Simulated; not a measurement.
```cif
data_structure
_symmetry_space_group_name_H-M 'P 1'
_symmetry_Int_Tables_number 1
_cell_length_a 3.5063
_cell_length_b 3.5063
_cell_length_c 3.5063
_cell_angle_alpha 90.000
_cell_angle_beta 90.000
_cell_angle_gamma 90.000
_cell_volume 43.11
loop_
_atom_site_label
_atom_site_type_symbol
_atom_site_fract_x
_atom_site_fract_y
_atom_site_fract_z
_atom_site_occupancy
Si1 Si 0.00000 0.00000 0.00000 1
Ni1 Ni 0.00000 0.50000 0.50000 1
Ni2 Ni 0.50000 0.00000 0.50000 1
Ni3 Ni 0.50000 0.50000 0.00000 1
```

Space group Pm-3m; computed without spin polarisation.

Theory: DFT PBE, scalar-relativistic, plane waves, PAW.

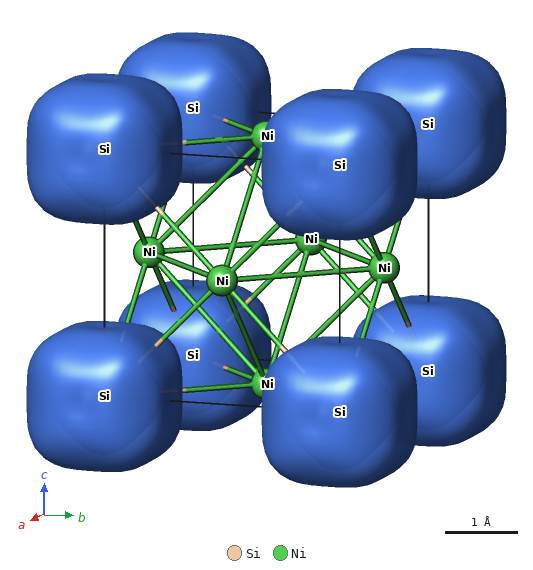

SiNi3. Isosurface of the electron localisation function at 0.55 (blue), seen slightly off an axis. Only the valence region is drawn (cores and ρ < 0.01 e/Å³ removed). Sticks mark near contacts.

**Describe the localisation domains.**

The ELF exceeds this value in one region wrapped around Si (its valence shell), counted in one cell of 4 atoms. Regions shared between cells count once.

Values along some short contacts:
Si–Ni (2.48 Å): the ELF peaks at about 0.65 in the valence shell of Si, 0.9 Å from its nucleus, and is about 0.40 at the midpoint. Ni–Ni (2.48 Å): the ELF is about 0.25 at the midpoint (no shared electron pair shows on this line).

**Does the calculation make it a metal, or give it a gap?**

It is gapless in this calculation (a metal or semimetal).

Timing: the PBE single point behind this (4 atoms in its input) needed 52 s on one thread (processor not recorded). The command was `dft run input.yaml --threads 1 --pin off --max-ram 2560MiB --backend cpu --events-out ev --progress --plain --runs-dir out`. The program was a development build.
